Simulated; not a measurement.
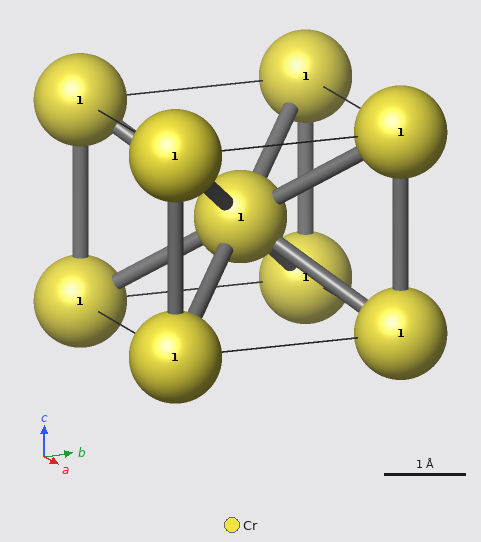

Figure 1. The structure (ball-and-stick view of the cell 2 times as large as that of the calculation, set on its symmetry axes, seen slightly off an axis; atoms are numbered from 1 in the order of the input). An atom can appear more than once, as a periodic image. Near neighbours in the periodic cell (some may lie outside the picture): Cr has 10 Cr at 2.51 to 2.59 Å.

# Run report: Cr, single-point calculation

System: Cr (I4/mmm, 1 atom in the cell).
Method: DFT PBE, scalar-relativistic, plane waves, PAW, no spin polarisation.

The structure derives from an entry of the Crystallography Open Database. It belongs to a series of runs on one base structure; here: ratio of the length along z to the lengths across it x 0.85, volume and fractional coordinates fixed. Figures and captions count atoms from 1; the log counts them from 0 in places.

Input file
```yaml
crystal:
  lattice:
    - [-1.5222193075, 1.5222193075, 1.2938864114]
    - [1.5222193075, -1.5222193075, 1.2938864114]
    - [1.5222193075, 1.5222193075, -1.2938864114]
  atoms:
    - { symbol: Cr, position: [0.0, 0.0, 0.0] }
basis:
  ecutwfc: 420
kpoints:
  mp_grid: { grid: [26, 26, 26] }
hamiltonian:
  xc: pbe
scf:
  occupations: { method: gaussian, width: 0.15 }
output:
  forces: true
  stress: true
  eigenvalues: true
  write_density: true
  write_potential: true
  elf: true
  volumetric_format: npy
```

Run as:
```bash
dft run input.yaml --threads 1 --pin off --max-ram 2560MiB --backend cpu --events-out ev --progress --plain --runs-dir out
```

Output
```
Engine: dft, aarch64-unknown-linux-gnu
Pseudopotentials: kind: paw
Pseudopotential: Cr, paw, valence charge 14, recommended cutoff 420 eV (normal), Cr.paw
Functional definition: PBE
  parameter kappa = 0.804
  parameter beta = 0.06672455060314922
  exchange = pbe_x(kappa = kappa, mu = beta*pi^2/3)
  correlation = pbe_c(beta = beta)
Crystal: 1 atoms, lattice volume = 11.993 Å³
Basis set: ecut = 420 eV, 233 PW (Γ), exchange–correlation on 36×36×36 points (8 copies of the dense FFT grid, shifted against one another)
Bands: 11, of which v1, the nominal top of the filled ones, is band 7 counted from 1 (6 counted from 0)
Symmetry: 16 space group operations
Space group: I4/mmm (ITA 139), of the structure as read, at distance tolerance 2.3e-5 Å
k-points: 1330 of 17576
Non-local potential: Cr, projectors of the file, l = 0: 3, l = 1: 2, l = 2: 3, l = 3: 1
PAW form: soft (Blöchl's): semilocal exchange-correlation on the pseudo side does not see the compensation charge
PAW one-centre angular grid: Cr, 590 points (default); XC on 64 Gauss nodes
Initial density: superposition of atomic densities (neutral atoms: chi_scale 0, normalization atom), corrected by the library's trained network
Initial wavefunctions: pseudopotential atomic-orbital guess
Functional: x = pbe(κ = 0.804, μ = 0.2195149727645171), c = pbe(β = 0.06672455060314922)
SCF iter   1: F=—  HF=-3377.532880 eV  |F-HF|=—  |Δ(HF+E_count)|=         —  Δρ=5.95e-3  dr2=1.36e-3  ethr=1.77e-3  ⟨swp⟩=4.0  Hψ=69509  notcnv=0
preconditioner: auto → none  [metal: Δε(μ)=0.006 eV  Ē_g=7.036 eV  σ=0.150 eV  W_gap=0.02  n_scr=0 (ndim 8)  ℏωp=26.3 eV  f_vac=0.000  D(μ)=1.19/eV (n_scr^D=16)]
SCF iter   2: F=—  HF=-3377.532577 eV  |F-HF|=—  |Δ(HF+E_count)|=   3.04e-4  Δρ=2.14e-3  dr2=1.00e-4  ethr=9.71e-6  ⟨swp⟩=1.0  Hψ=25270  notcnv=0
SCF iter   3: F=—  HF=-3377.532698 eV  |F-HF|=—  |Δ(HF+E_count)|=   1.21e-4  Δρ=7.03e-4  dr2=1.26e-5  ethr=7.14e-7  ⟨swp⟩=1.7  Hψ=17421  notcnv=0
SCF iter   4: F=—  HF=-3377.532715 eV  |F-HF|=—  |Δ(HF+E_count)|=   1.70e-5  Δρ=4.91e-4  dr2=2.09e-5  ethr=9.00e-8  ⟨swp⟩=2.0  Hψ=24002  notcnv=0
iter 5 did not close the SCF: its close was put off for the readings that it lacked (scf_convergence_deferred on its scf_iter line)
SCF iter   5: F=-3377.532709 eV  HF=-3377.532709 eV  |F-HF|=1.94e-9  |Δ(HF+E_count)|=   6.22e-6  Δρ=6.80e-6  dr2=1.24e-9  ethr=9.00e-8  ⟨swp⟩=2.5  Hψ=23160  notcnv=0
SCF iter   6: F=-3377.532709 eV  HF=-3377.532709 eV  |F-HF|=6.64e-11  |Δ(HF+E_count)|=  8.77e-10  Δρ=1.15e-6  dr2=3.14e-11  ethr=8.85e-12  ⟨swp⟩=3.9  Hψ=63041  notcnv=0
SCF 1 converged in 6 iterations: F = -3377.532709 eV  dr2 = 3.14e-11
  greatest PAW one-centre occupation: 1.000 electrons in one spin orbital (limit 2), on the Cr atom at site 0 (counted from 0), in its partial waves of l = 0
```

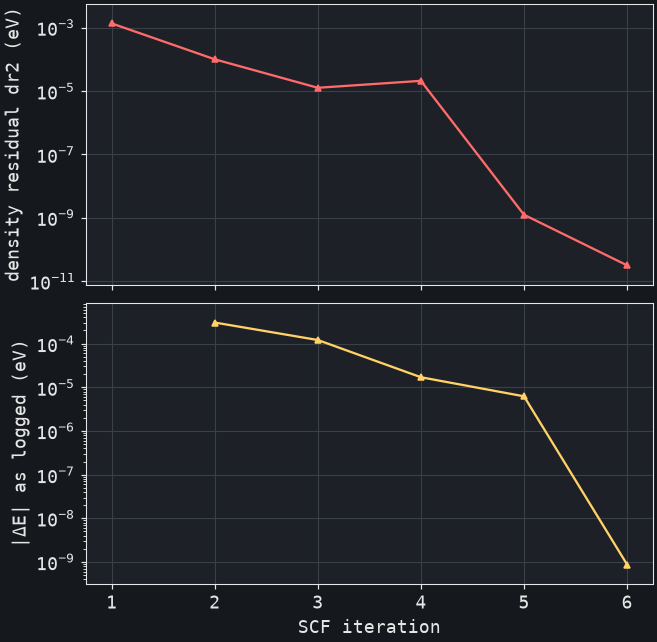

Figure 2. Convergence of the self-consistent field: density residual dr2 and size of the energy change against the SCF iteration. The residual falls almost steadily, with no more than small rises.

```
SCF converged after 6 iterations
Free energy (F): -3377.532709 eV
Harris-Foulkes:  -3377.532709 eV  (|F-HF|=6.64e-11)
Internal energy: -3377.519328 eV  (E = F + TS)
E sigma→0 (E₀):  -3377.526018 eV
Entropy (-TS):   -0.013380 eV (-13.380 meV/atom)
Fermi energy:    18.572828 eV
--- Per-component energies (eV) ---
  E_band       = -154.894340
  E_kinetic    = 342.731665
  E_local      = -1211.632642  (includes V_loc(G=0)·N_el)
  E_nonlocal   = 78.529445
  E_hartree    = 526.506939
  E_xc         = -139.887705
  E_vxc        = -178.463361  (∫ρ·V_xc dr)
  E_paw        = -1194.723278  (= ΣΔE_a)
  E_vpaw       = -239.073618  (= ΣTr[D̂ρ^β])
  E_aug_tail   = 0.000380  (compensation charges beyond the density's cutoff)
  E_ewald      = -1779.044132
  E_smearing   = -0.013380  (= −TS)
  E_closure    = -0.000000  (closes the sum)
  Σ components = -3377.532709   (vs F -3377.532709, Δ=0.00e0)
--- Forces (eV/Å), atoms counted from 1 ---
  atom   1  Cr    -0.00000000     0.00000000     0.00000000
  max |Σ_I F_I| component: 4.93e-32 eV/Å
--- Stress (GPa, compression-positive) ---
      -18.182230       0.000000      -0.000000
        0.000000     -18.182230      -0.000000
       -0.000000       0.000000      21.253809
  P = ⅓ Tr σ = -5.0369 GPa (-50.369 kbar)
--- Band table (eV; the first three rows and the last of 1330) ---
  k-point 0: bands = ["-53.2157", "-24.1014", "-24.1014", "-23.9492", "10.8598", "16.9650", "18.4219", "18.4219", "18.8182", "20.2717", "39.3871"]
  k-point 1: bands = ["-53.2134", "-24.1136", "-24.1008", "-23.9518", "10.9163", "16.9718", "18.4073", "18.4571", "18.7940", "20.2604", "39.1880"]
  k-point 2: bands = ["-53.2068", "-24.1495", "-24.0989", "-23.9598", "11.0839", "16.9902", "18.3646", "18.5614", "18.7273", "20.2279", "38.6109"]
  k-point 1329: bands = ["-52.9286", "-24.7212", "-24.7212", "-24.3352", "14.3089", "14.7669", "20.9597", "20.9597", "21.1707", "26.9712", "26.9712"]
```

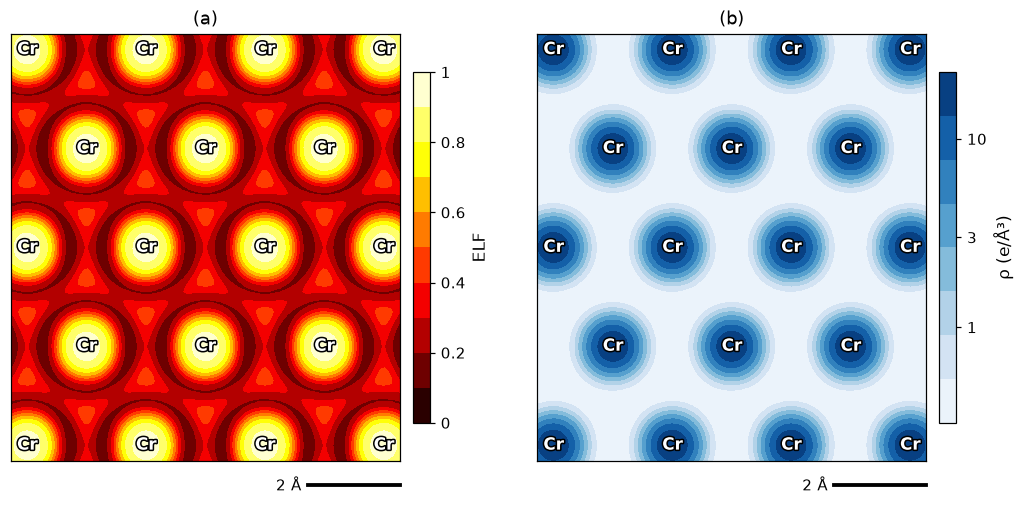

Figure 3. (a) electron localisation function; (b) valence charge density (pseudo) on the (11̄0) plane of the conventional cell. Atoms in the plane: Cr. Cr–Cr (2.51 Å): the density is about 0.35 e/Å³ at the midpoint; the ELF is about 0.30 at the midpoint (no shared electron pair). Cr–Cr (2.59 Å): ρ at the midpoint is about 0.33 e/Å³; the ELF is about 0.30 at the midpoint; no shared electron pair. Away from the nuclei the density in this plane falls to 0.31 e/Å³ at its lowest. The strong features right at Cr lie inside the PAW spheres (semicore, d or f shells) and say nothing about bonding. The plotted fields are those of the smooth pseudo-waves, so they aren't physical inside the PAW spheres.

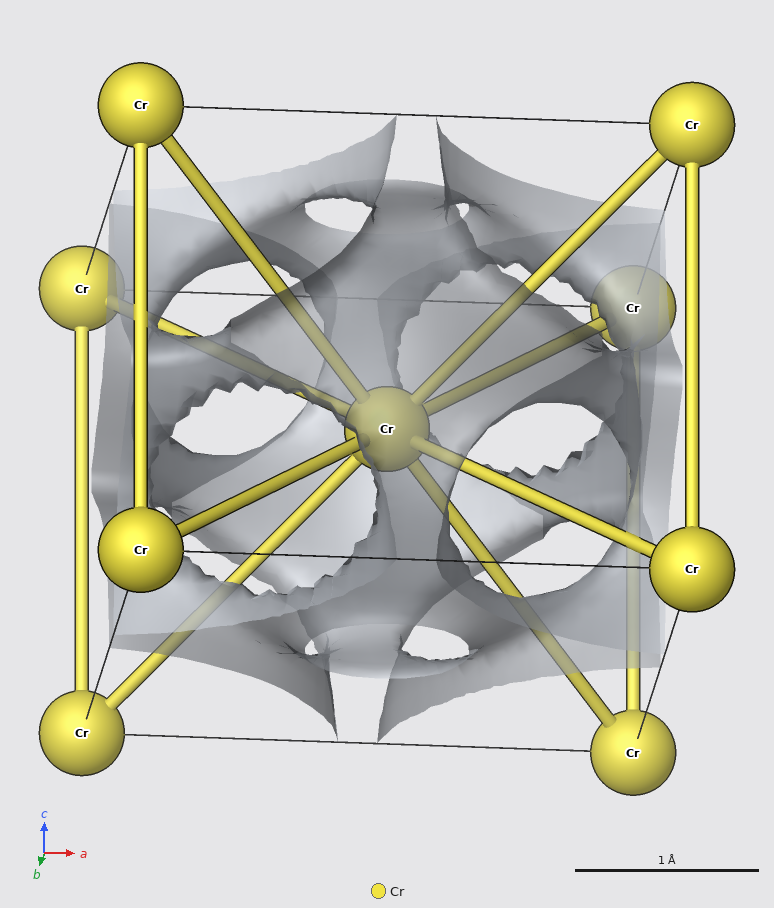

Figure 4. Isosurface of the electron localisation function at 0.4 (grey), seen at an oblique angle. Only the valence region is drawn (cores and ρ < 0.01 e/Å³ removed). Sticks mark near contacts. The outline is the cell set on symmetry axes. Values along some short contacts: Cr–Cr (2.51 Å): the ELF is about 0.30 at the midpoint (no localised pair between them). Cr–Cr (2.59 Å): the ELF is about 0.30 at the midpoint; no localised pair between them.

Key numbers

```json
{"quantity": "outcome", "value": "converged"}
{"quantity": "space group (tolerance 0.01 Å)", "value": "I4/mmm (139)"}
{"quantity": "electrons treated", "value": "14"}
{"quantity": "free energy", "value": "−3377.5327 eV"}
{"quantity": "Fermi energy", "value": "18.573 eV"}
{"quantity": "gap on the k-point mesh", "value": "none (metallic)"}
{"quantity": "pressure", "value": "−5.04 GPa"}
{"quantity": "largest force (length of the vector)", "value": "under 0.001 eV/Å"}
{"quantity": "hardware", "value": "1 thread of Arm Neoverse V2, 24 GiB of memory available, shared host"}
{"quantity": "wall time", "value": "10 s"}
{"quantity": "peak memory", "value": "0.45 GiB"}
```

The run has no spin polarisation, so a magnetic state may lie lower.
